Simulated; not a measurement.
# Ti₁₂B: geometry relaxation (part 1 of 3)

- system: Ti₁₂B (slab, 13 atoms in the cell)
- method: DFT LDA, scalar-relativistic, plane waves, PAW, PAW set soft_1, no spin polarisation

The structure derives from an entry of the Crystallography Open Database. The input holds or restrains some coordinates. Figures and captions count atoms from 1; the log counts them from 0 in places.

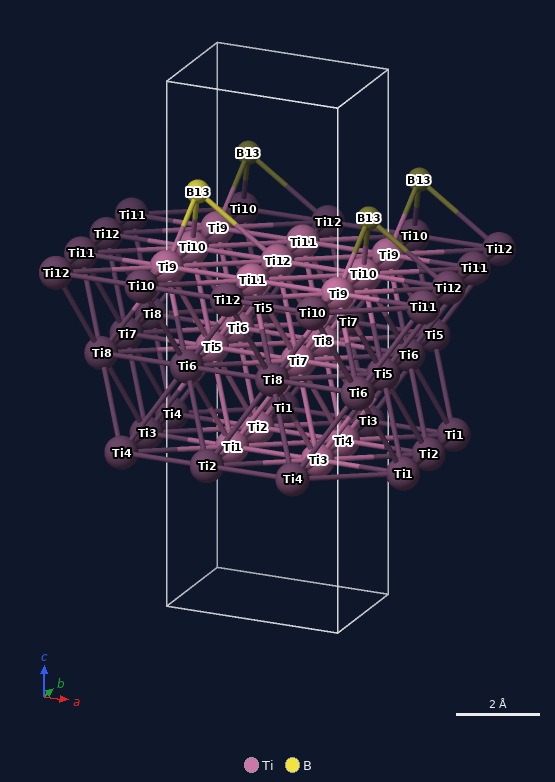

Fig. 1: The structure as given in the input (ball-and-stick view of the cell of the calculation, with the vacuum cut short, seen slightly off an axis; neighbours outside the cell are drawn fainter; atoms are numbered from 1 in the order of the input). An atom can appear more than once, as a periodic image. Near neighbours in the periodic cell (some may lie outside the picture): Ti has 9 Ti at 2.73 to 2.83 Å; Ti has 12 Ti at 2.73 to 2.83 Å; Ti has 1 B at 2.03 to 2.60 Å and 9 Ti at 2.73 to 2.83 Å; B has 3 Ti at 2.03 to 2.60 Å.

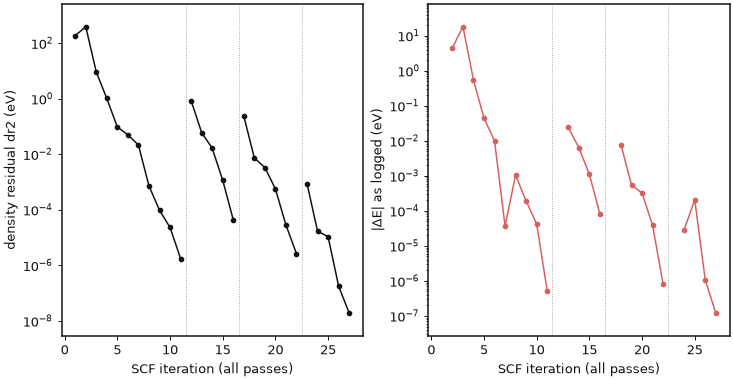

Fig. 2: Convergence of the self-consistent field: density residual dr2 and size of the energy change against the SCF iteration. The dotted lines part the SCF passes of the relaxation: geometry steps, rejected trials and re-solves on a re-selected basis. The passes take 11, 5, 6 and 5 iterations.

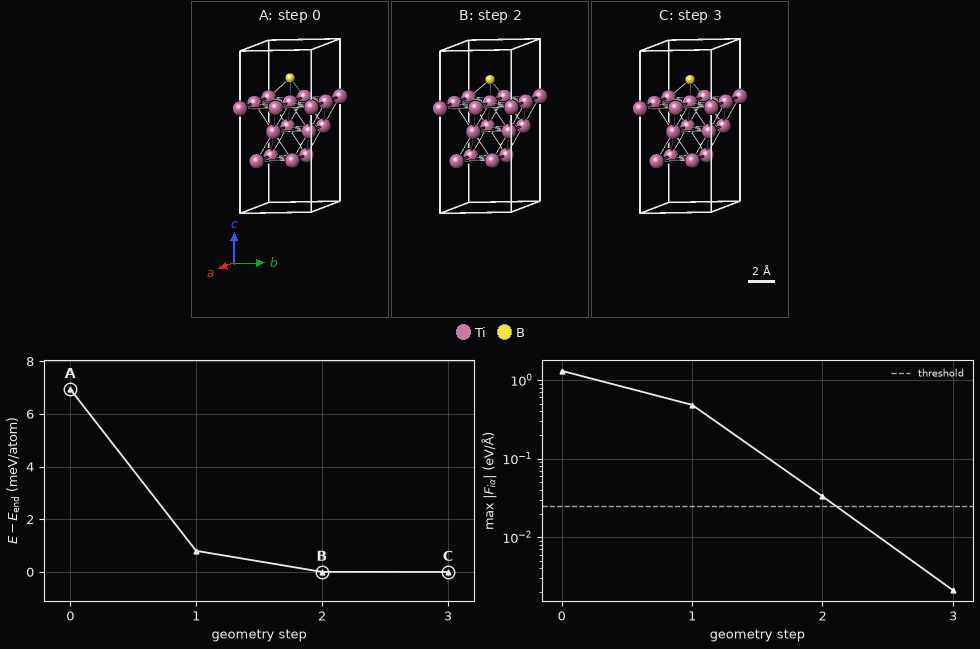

Fig. 3: Frames of the restrained relaxation (ball-and-stick view of the cell of the calculation, with the vacuum cut short, seen slightly off an axis) above the curves, on which the letters mark them (the first geometry is step 0 here and step 1 in the log).

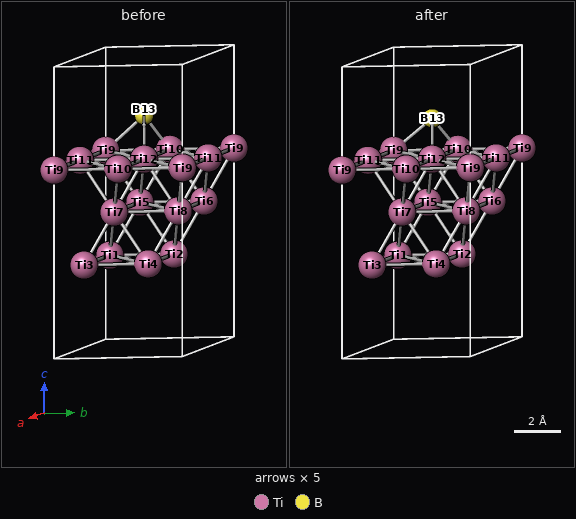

Fig. 4: Before (left) and after (right) the restrained relaxation, at one scale (ball-and-stick view of the cell of the calculation, with the vacuum cut short, seen slightly off an axis). The white arrows give the displacements, magnified 5 times. After 3 geometry steps the energy has fallen by 6.9 meV per atom. The largest force component left free by the constraints goes from 1.3 to 0.0021 eV/Å. The largest move is that of B13, 0.13 Å. Ti stays in place. The cell doesn't change. Distances before and after: Ti10–B13 2.029 → 1.927 Å, Ti9–B13 2.335 → 2.247 Å, Ti12–B13 2.605 → 2.526 Å. Among the angles that change: Ti9–B13–Ti10 80.5° → 85.0°, Ti10–B13–Ti12 74.1° → 77.6°, Ti9–B13–Ti12 69.6° → 72.4°. (Atoms are counted from 1 in the order of the input.)

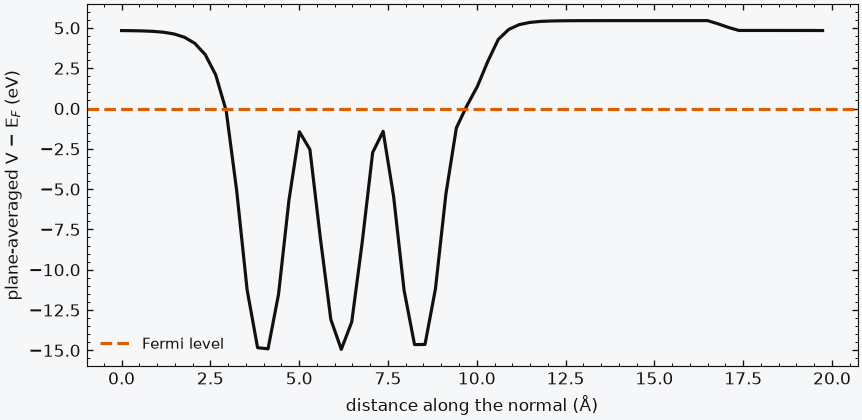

Fig. 5: Plane average of the electrostatic potential energy of an electron across the cell, from the Fermi level. The vacuum level lies 5.45 eV above the Fermi level on the upper side and 4.84 eV on the lower.

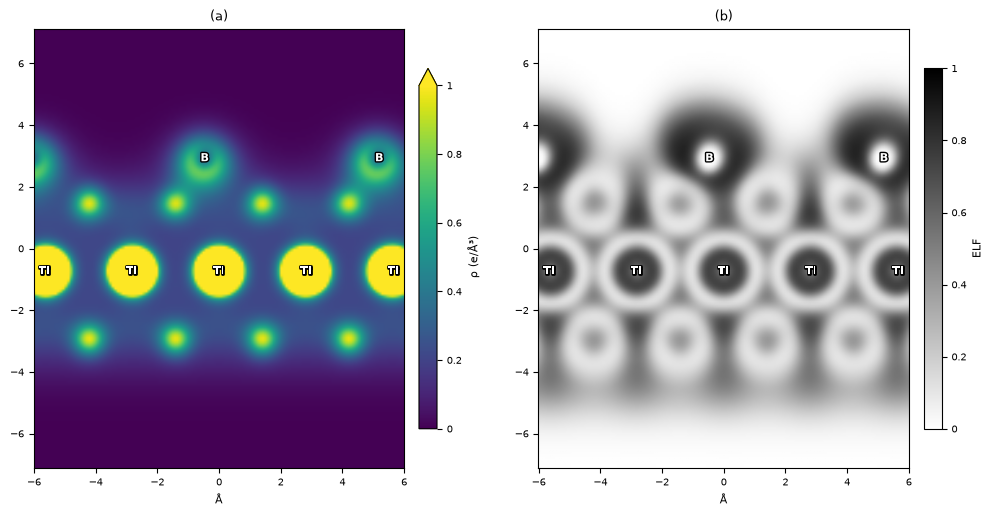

Fig. 6: (a) valence charge density (pseudo); (b) ELF on the (010) plane of the calculation cell, a cut from vacuum to vacuum. Atoms in the plane: Ti and B. Ti–Ti (2.83 Å): ρ is about 0.22 e/Å³ halfway; the ELF is about 0.25 at the midpoint (no shared electron pair). The density dies away to nearly zero in the vacuum. The strong features right at Ti lie inside the PAW spheres (semicore, d or f shells) and say nothing about bonding. The plotted fields are those of the smooth pseudo-waves, so they aren't physical inside the PAW spheres.

The input and output of the run follow.

The input
```yaml
crystal:
  lattice:
    - [5.658401378, 0.0, 0.0]
    - [-2.829200689, 4.9003193382, 0.0]
    - [0.0, 0.0, 19.882649367]
  atoms:
    - { symbol: Ti, position: [0.3333333333, 0.1666666667, 0.2011804326] }
    - { symbol: Ti, position: [0.3333333333, 0.6666666667, 0.2011804326] }
    - { symbol: Ti, position: [0.8333333333, 0.1666666667, 0.2011804326] }
    - { symbol: Ti, position: [0.8333333333, 0.6666666667, 0.2011804326] }
    - { symbol: Ti, position: [0.1666666667, 0.3333333333, 0.3113966117] }
    - { symbol: Ti, position: [0.1666666667, 0.8333333333, 0.3113966117] }
    - { symbol: Ti, position: [0.6666666667, 0.3333333333, 0.3113966117] }
    - { symbol: Ti, position: [0.6666666667, 0.8333333333, 0.3113966117] }
    - { symbol: Ti, position: [0.0, 0.0, 0.4216062564] }
    - { symbol: Ti, position: [0.0, 0.5, 0.4216062564] }
    - { symbol: Ti, position: [0.5, 0.0, 0.4216062564] }
    - { symbol: Ti, position: [0.5, 0.5, 0.4216062564] }
    - { symbol: B, position: [0.0833333333, 0.3333333333, 0.5020784294] }
basis:
  ecutwfc: 420
kpoints:
  mp_grid: { grid: [6, 6, 1] }
hamiltonian:
  xc: lda
  pseudopotentials: { kind: paw, paw: { folder: soft_1 } }
scf:
  occupations: { method: gaussian, width: 0.1 }
output:
  forces: true
  eigenvalues: true
  write_density: true
  write_potential: true
  elf: true
  volumetric_format: npy
relax:
  adjacent_minimum: "off"
  f_tol: 0.025
  max_steps: 16
  constraints:
    - { sites: [0, 1, 2, 3, 4, 5, 6, 7, 8, 9, 10, 11] }
    - { sites: [12], fix: xy }
efield:
  axis: 3
  dipole_correction: true
  ramp_width: 0.04
```

Launch command:
```bash
dft run input.yaml --threads 2 --pin off --max-ram 6144MiB --backend cpu --events-out ev --progress --plain --runs-dir out
```

What the program printed
```
Warning: [file] the record states the generating functional pbe (its physics header spells it `PBE`), which answers neither for hamiltonian.xc's functional nor for the lda family's — results may be inconsistent (PPs are generated against a specific XC)
Warning: [file] the record states the generating functional pbe (its physics header spells it `PBE`), which answers neither for hamiltonian.xc's functional nor for the lda family's — results may be inconsistent (PPs are generated against a specific XC)
Engine: dft, x86_64-unknown-linux-gnu
Pseudopotentials: kind: paw
Pseudopotential: Ti, paw, valence charge 12, recommended cutoff 420 eV (normal), [file]
Pseudopotential: B, paw, valence charge 3, recommended cutoff 420 eV (normal), [file]
Functional definition: SPW92
  exchange = slater_x
  correlation = pw_c
Crystal: 13 atoms, lattice volume = 551.306 Å³
Basis set: ecut = 420 eV, 10783 PW (Γ)
Bands: 89, of which v1, the nominal top of the filled ones, is band 74 counted from 1 (73 counted from 0)
Symmetry: 1 space group operations
Space group: P1 (ITA 1), of the structure as read, at distance tolerance 8.2e-5 Å
k-points: 20 of 36 (time reversal used)
Non-local potential: Ti, projectors of the file, l = 0: 3, l = 1: 2, l = 2: 3, l = 3: 1
Non-local potential: B, projectors of the file, l = 0: 2, l = 1: 2, l = 2: 1
PAW form: soft (Blöchl's): semilocal exchange-correlation on the pseudo side does not see the compensation charge
PAW frozen core: Ti, regenerated for the run's functional, and the local potential with it (the file was generated under x = pbe(κ = 0.804, μ = 0.2195149727645171), c = pbe(β = 0.06672455060314922))
PAW frozen core: B, regenerated for the run's functional, and the local potential with it (the file was generated under x = pbe(κ = 0.804, μ = 0.2195149727645171), c = pbe(β = 0.06672455060314922))
PAW one-centre angular grid: Ti, 590 points (default); XC on 64 Gauss nodes
PAW one-centre angular grid: B, 110 points (default); XC on 64 Gauss nodes
Initial density: superposition of atomic densities (neutral atoms: chi_scale 0, normalization atom)
Initial wavefunctions: pseudopotential atomic-orbital guess
Functional: x = slater, c = lda
SCF iter   1: F=—  HF=-29557.862165 eV  |F-HF|=—  |Δ(HF+E_count)|=         —  Δρ=6.28e-2  dr2=1.85e2  ethr=3.10e-3  p=-0.000 e·Å  D=-7.36e-8 V/Å  ΔV_dip=0.00 eV  dr2_dipole=4.34e0  V_vac-E_F(+/−)=8.82/8.82 eV  ⟨swp⟩=10.3  Hψ=9461  notcnv=0
efield: sawtooth ramp at fractional position 0.8316 (placed from the atoms, in the widest stretch of the axis that holds none; the zero of the levels goes with the place), width 0.0400; the density the first Hamiltonian is built on has a dipole p = -0.000 e·Å; the dipole correction subtracts the counter field D = -7.36e-8 V/Å, which shifts the + side's vacuum level by +0.00 eV against the − side's; the planar-averaged density in the ramp window peaks in size at 3.6e-7 e/Å³
preconditioner: auto → LDOS  [metal: Δε(μ)=0.005 eV  Ē_g=2.938 eV  σ=0.100 eV  W_gap=0.03  n_scr=78 (ndim 8)  ℏωp=11.3 eV  f_vac=0.531  D(μ)=15.14/eV (n_scr^D=86)  β→1.0]
SCF iter   2: F=—  HF=-29562.356177 eV  |F-HF|=—  |Δ(HF+E_count)|=    4.49e0  Δρ=7.10e-2  dr2=3.92e2  ethr=3.10e-3  p=-0.832 e·Å  D=-2.73e-1 V/Å  ΔV_dip=5.43 eV  dr2_dipole=1.11e2  V_vac-E_F(+/−)=5.05/-0.38 eV  ⟨swp⟩=13.9  Hψ=10222  notcnv=0  defer=77  recentre
SCF iter   3: F=—  HF=-29544.284120 eV  |F-HF|=—  |Δ(HF+E_count)|=    1.81e1  Δρ=1.31e-2  dr2=9.14e0  ethr=3.10e-3  p=-0.219 e·Å  D=-7.20e-2 V/Å  ΔV_dip=1.43 eV  dr2_dipole=1.02e0  V_vac-E_F(+/−)=6.95/5.55 eV  ⟨swp⟩=12.1  Hψ=8995  notcnv=0  defer=67
SCF iter   4: F=—  HF=-29543.735840 eV  |F-HF|=—  |Δ(HF+E_count)|=   5.48e-1  Δρ=5.26e-3  dr2=1.02e0  ethr=3.10e-3  p=-0.182 e·Å  D=-5.97e-2 V/Å  ΔV_dip=1.19 eV  dr2_dipole=4.36e-1  V_vac-E_F(+/−)=6.05/4.87 eV  ⟨swp⟩=4.1  Hψ=3060  notcnv=0  defer=57
SCF iter   5: F=—  HF=-29543.691218 eV  |F-HF|=—  |Δ(HF+E_count)|=   4.46e-2  Δρ=2.56e-3  dr2=9.57e-2  ethr=6.96e-4  p=-0.153 e·Å  D=-5.04e-2 V/Å  ΔV_dip=1.00 eV  dr2_dipole=8.78e-3  V_vac-E_F(+/−)=5.71/4.71 eV  ⟨swp⟩=3.4  Hψ=2729  notcnv=0  defer=59
SCF iter   6: F=—  HF=-29543.681220 eV  |F-HF|=—  |Δ(HF+E_count)|=   1.00e-2  Δρ=1.20e-3  dr2=4.99e-2  ethr=6.51e-5  p=-0.121 e·Å  D=-3.96e-2 V/Å  ΔV_dip=0.79 eV  dr2_dipole=1.57e-2  V_vac-E_F(+/−)=5.58/4.79 eV  ⟨swp⟩=4.0  Hψ=3483  notcnv=0  defer=56
SCF iter   7: F=—  HF=-29543.681183 eV  |F-HF|=—  |Δ(HF+E_count)|=   3.72e-5  Δρ=7.62e-4  dr2=2.14e-2  ethr=3.39e-5  p=-0.103 e·Å  D=-3.38e-2 V/Å  ΔV_dip=0.67 eV  dr2_dipole=8.28e-3  V_vac-E_F(+/−)=5.53/4.86 eV  ⟨swp⟩=2.0  Hψ=1973  notcnv=0  defer=53
SCF iter   8: F=—  HF=-29543.680134 eV  |F-HF|=—  |Δ(HF+E_count)|=   1.05e-3  Δρ=2.80e-4  dr2=7.22e-4  ethr=1.46e-5  p=-0.093 e·Å  D=-3.05e-2 V/Å  ΔV_dip=0.61 eV  dr2_dipole=2.02e-5  V_vac-E_F(+/−)=5.49/4.88 eV  ⟨swp⟩=1.9  Hψ=2105  notcnv=0  defer=53
SCF iter   9: F=—  HF=-29543.680325 eV  |F-HF|=—  |Δ(HF+E_count)|=   1.91e-4  Δρ=1.03e-4  dr2=9.64e-5  ethr=4.91e-7  p=-0.093 e·Å  D=-3.05e-2 V/Å  ΔV_dip=0.61 eV  dr2_dipole=8.76e-7  V_vac-E_F(+/−)=5.47/4.86 eV  ⟨swp⟩=3.0  Hψ=2817  notcnv=0  defer=53
SCF iter  10: F=—  HF=-29543.680367 eV  |F-HF|=—  |Δ(HF+E_count)|=   4.21e-5  Δρ=4.11e-5  dr2=2.31e-5  ethr=6.56e-8  p=-0.094 e·Å  D=-3.10e-2 V/Å  ΔV_dip=0.62 eV  dr2_dipole=5.68e-6  V_vac-E_F(+/−)=5.46/4.84 eV  ⟨swp⟩=2.9  Hψ=2524  notcnv=0  defer=53
SCF iter  11: F=-29543.680367 eV  HF=-29543.680368 eV  |F-HF|=5.35e-7  |Δ(HF+E_count)|=   5.25e-7  Δρ=1.32e-5  dr2=1.76e-6  ethr=1.06e-8  p=-0.094 e·Å  D=-3.10e-2 V/Å  ΔV_dip=0.62 eV  dr2_dipole=7.33e-10  V_vac-E_F(+/−)=5.46/4.84 eV  ⟨swp⟩=34.2  Hψ=23940  notcnv=0
SCF 1 converged in 11 iterations: F = -29543.680367 eV  dr2 = 1.76e-6
  greatest PAW one-centre occupation: 0.998 electrons in one spin orbital (limit 2), on the Ti atom at site 3 (counted from 0), in its partial waves of l = 0
relax step   1: F+E_penalty+E_count = -29543.68036748 eV  Δ(F+E_penalty+E_count) = +0.000e0 eV  max|allowed force component| = 1.308e0 eV/Å  Δτ_max = 0.0000 Å  (11 SCF iters, dr2 threshold 1.56e-5 eV, accepted)
Initial density: handed on by an earlier stage of this run
Initial wavefunctions: those handed on with the density
iter 1 solved again at ethr=5.45e-4 eV; its pass at ethr=3.10e-3 eV (dr2=8.01e-1 eV) is discarded
SCF iter   1: F=—  HF=-29543.791796 eV  |F-HF|=—  |Δ(HF+E_count)|=         —  Δρ=4.73e-3  dr2=8.50e-1  ethr=5.45e-4  p=-0.094 e·Å  D=-3.10e-2 V/Å  ΔV_dip=0.62 eV  dr2_dipole=2.70e-1  V_vac-E_F(+/−)=5.48/4.86 eV  ⟨swp⟩=1.0  Hψ=4470  notcnv=0  defer=54
efield: sawtooth ramp at fractional position 0.8316 (handed on by an earlier solve), width 0.0400; the density the first Hamiltonian is built on has a dipole p = -0.094 e·Å; the dipole correction subtracts the counter field D = -3.10e-2 V/Å, which shifts the + side's vacuum level by +0.62 eV against the − side's; the planar-averaged density in the ramp window peaks in size at 4.0e-6 e/Å³
preconditioner: auto → LDOS  [metal: Δε(μ)=0.005 eV  Ē_g=2.373 eV  σ=0.100 eV  W_gap=0.03  n_scr=78 (ndim 8)  ℏωp=11.3 eV  f_vac=0.548  D(μ)=22.30/eV (n_scr^D=190)  β→1.0]
SCF iter   2: F=—  HF=-29543.767805 eV  |F-HF|=—  |Δ(HF+E_count)|=   2.40e-2  Δρ=2.44e-3  dr2=6.02e-2  ethr=5.45e-4  p=-0.096 e·Å  D=-3.15e-2 V/Å  ΔV_dip=0.63 eV  dr2_dipole=4.42e-3  V_vac-E_F(+/−)=5.47/4.84 eV  ⟨swp⟩=2.0  Hψ=2359  notcnv=0  defer=54
SCF iter   3: F=—  HF=-29543.761425 eV  |F-HF|=—  |Δ(HF+E_count)|=   6.38e-3  Δρ=8.03e-4  dr2=1.65e-2  ethr=4.10e-5  p=-0.096 e·Å  D=-3.17e-2 V/Å  ΔV_dip=0.63 eV  dr2_dipole=3.71e-3  V_vac-E_F(+/−)=5.47/4.84 eV  ⟨swp⟩=2.9  Hψ=2665  notcnv=0  defer=50
SCF iter   4: F=—  HF=-29543.760312 eV  |F-HF|=—  |Δ(HF+E_count)|=   1.11e-3  Δρ=2.17e-4  dr2=1.16e-3  ethr=1.12e-5  p=-0.095 e·Å  D=-3.13e-2 V/Å  ΔV_dip=0.62 eV  dr2_dipole=2.63e-4  V_vac-E_F(+/−)=5.46/4.84 eV  ⟨swp⟩=2.0  Hψ=2277  notcnv=0  defer=49
SCF iter   5: F=-29543.760207 eV  HF=-29543.760231 eV  |F-HF|=2.32e-5  |Δ(HF+E_count)|=   8.14e-5  Δρ=5.88e-5  dr2=4.35e-5  ethr=6.80e-8  p=-0.095 e·Å  D=-3.12e-2 V/Å  ΔV_dip=0.62 eV  dr2_dipole=1.11e-6  V_vac-E_F(+/−)=5.46/4.84 eV  ⟨swp⟩=22.3  Hψ=20869  notcnv=0
SCF 2 converged in 5 iterations: F = -29543.760207 eV  dr2 = 4.35e-5
relax step   2: F+E_penalty+E_count = -29543.76020748 eV  Δ(F+E_penalty+E_count) = -7.984e-2 eV  max|allowed force component| = 4.826e-1 eV/Å  Δτ_max = 0.0879 Å  (5 SCF iters, dr2 threshold 1.00e-4 eV, accepted)
```

Run time: the LDA relaxation behind this (13 atoms in its input) took 1.8 min of wall time on 2 threads of Intel Xeon 6975P-C (Granite Rapids), with a peak memory of 1.4 GiB. The host was shared, and the program was a development build.
